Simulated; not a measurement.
# CaCl₂: what the electrons do

Space group P4_2/mnm. The cell comes from a database of computed structures, not from a measurement.

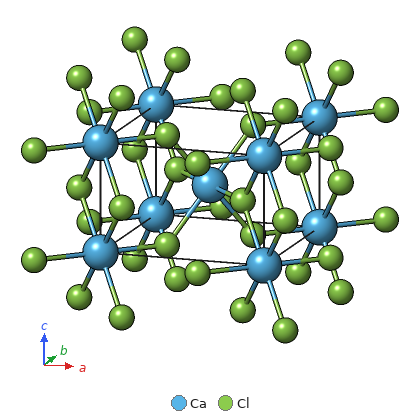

The conventional cell.

Input file:

```
crystal:
  lattice:
    - [6.40523845, 0.0, 0.0]
    - [0.0, 6.40523845, 0.0]
    - [0.0, 0.0, 4.18432545]
  atoms:
    - { symbol: Ca, position: [0.5, 0.5, 0.5] }
    - { symbol: Ca, position: [0.0, 0.0, 0.0] }
    - { symbol: Cl, position: [0.69679613, 0.69679613, 0.0] }
    - { symbol: Cl, position: [0.80320387, 0.19679613, 0.5] }
    - { symbol: Cl, position: [0.30320387, 0.30320387, 0.0] }
    - { symbol: Cl, position: [0.19679613, 0.80320387, 0.5] }
basis:
  ecutwfc: 420
  fft_grid_basis: typed
kpoints:
  mp_grid: { grid: [4, 4, 6] }
hamiltonian:
  xc: pbe
  pseudopotentials: { kind: paw }
scf:
  occupations: { method: gaussian, width: 0.05 }
output:
  forces: true
  stress: true
  eigenvalues: true
  bader: true
  write_density: true
  volumetric_format: npy
  elf: true
```

Command:

```sh
dft run input.yaml --threads 2 --pin off --max-ram 4096MiB --backend cpu --events-out ev --progress --plain --runs-dir out
```

The picture shows the conventional cell (a = 6.41 Å, b = 6.41 Å, c = 4.18 Å, α = 90.00°, β = 90.00°, γ = 90.00°).

Computed with DFT PBE, scalar-relativistic, plane waves, PAW.

Core electrons are frozen (PAW), so the maps are meaningful between the atoms, not at the nuclei.

Part 1: Bonding charge

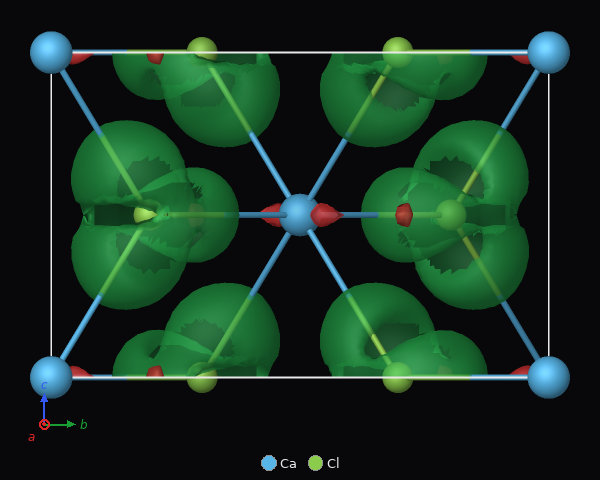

Density of the crystal less the sum of free-atom densities: green surfaces at +0.03 and red ones at −0.03 e/Å³, in the conventional cell seen along the a axis (the regions close to the nuclei are left out). Cores are masked to 1.0 Å (Ca) and 0.7 Å (Cl).

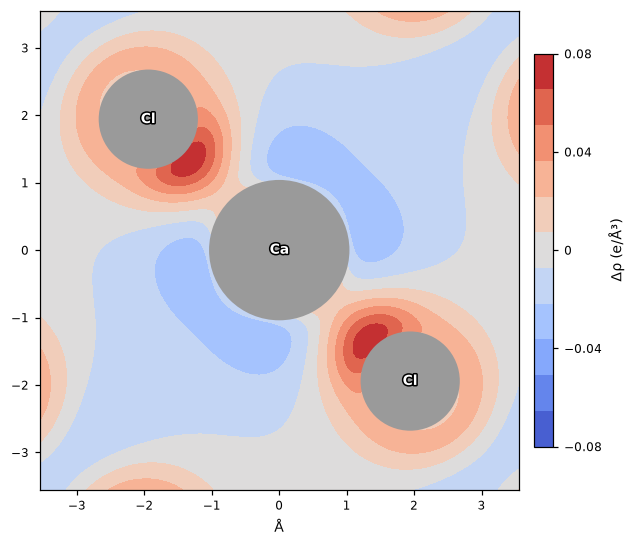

Also shown: a map on the (001) plane of the conventional cell, with grey discs over the atomic cores.

> Read the map: where is density gained and where lost?

Ca–Cl (2.75 Å): Δρ is +0.03 e/Å³ at the midpoint.
Over the whole cell, outside the masked cores, the largest gain, 0.08 e/Å³, lies 0.8 Å from a chlorine nucleus, and the largest loss, 0.03 e/Å³, lies 1.4 Å from a calcium nucleus.
The rearranged charge, half the integral of |Δρ|, is about 0.21 e an atom.
Bader charges: Ca +1.58 and Cl −0.79 e.

Part 2: States by energy

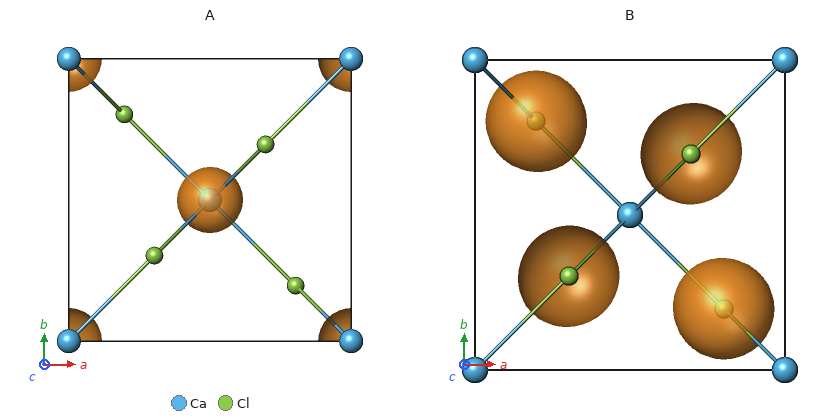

CaCl₂: densities of the states in two energy windows, as isosurfaces (each at a level of its own) in the conventional cell.

> The windows, about the valence-band maximum, are −19.62 to −19.46 eV and −2.8 to 0.0 eV. Which panel shows which?

Panel A: −19.62 to −19.46 eV, a separate group of bands (semicore or deep states), mainly Ca 3p (over 95 %).
Panel B: −2.8 to 0.0 eV, the whole upper valence band, mainly Cl 3p (over 95 %).
The characters are Löwdin shares on a minimal set of atomic orbitals.

Part 3: Change of volume

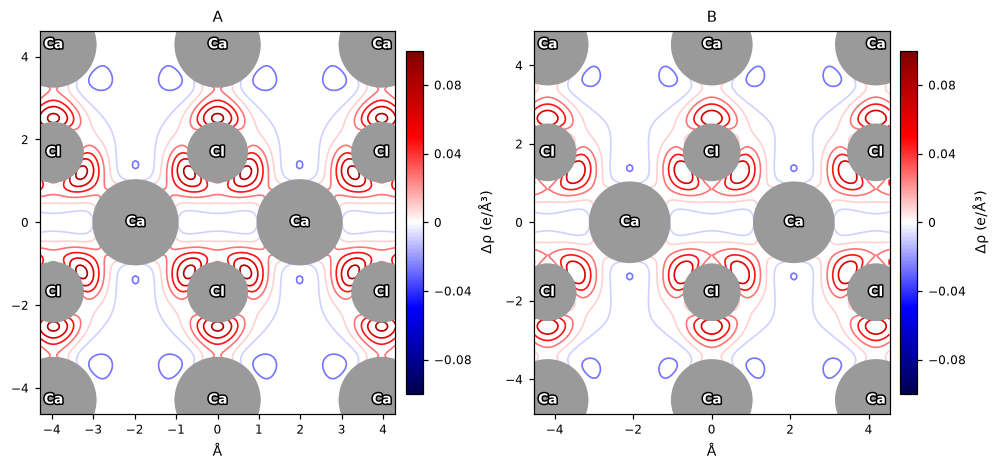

CaCl₂: deformation density on the (110) plane of the conventional cell at two volumes, with the same fractional coordinates and one colour scale. Grey discs cover the cores.

> Which panel is the larger cell, by how much, and what changes?

B is the larger cell: A has 85 % of the volume of B.
- From B to A, Ca–Cl goes from 2.75 to 2.60 Å, and Δρ at its midpoint from +0.03 to +0.04 e/Å³.
- The pressure is 0.6 GPa in B and 8.9 GPa in A.
- Bader charges in B: Ca +1.58 and Cl −0.79 e; in A: Ca +1.52 and Cl −0.76 e.
- The rearranged charge is 0.21 e an atom in B and 0.20 e in A.

Part 4: Moving an atom

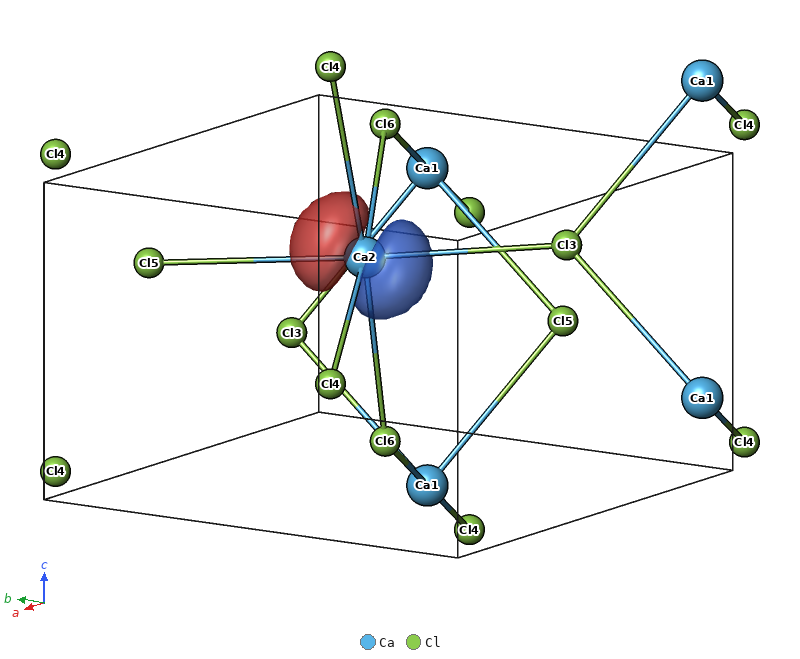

CaCl₂: one atom of the 6-atom cell (and its periodic copies) was moved a little. Density after less density before, blue at +0.3 and red at −0.3 e/Å³, seen at an oblique angle; cell a = 6.41 Å, b = 6.41 Å, c = 4.18 Å, α = 90.00°, β = 90.00°, γ = 90.00°. The lobes lie largely inside the PAW sphere, where the density is a smoothed one.

> Find the displaced atom and its direction.

Ca2 moved towards the blue lobe, down and to the right in the picture. In the run the shift was 0.10 Å roughly along [−1 −1 −1] in the axes of the cell drawn.

> How much does the computed force on the atom change?

The force on it changes by 0.47 eV/Å along the move, against it: a stiffness of about 4.7 eV/Å² for this sublattice shift.

Part 5: Putting it together

Charge passes from Ca (Pauling electronegativity 1.00) to Cl (3.16), the direction that the scale predicts; the Bader charges fall short of whole formal charges, as they usually do. The two pressures give a mean stiffness −ΔP/Δln V of about 51 GPa over this range, with the atoms held at their fractional positions.

Run times: 29 s (base cell), 8.5 s (state densities), 29 s (scaled cell) and 47 s (moved atom), on 2 threads of Arm Neoverse N1, with other jobs on the host.
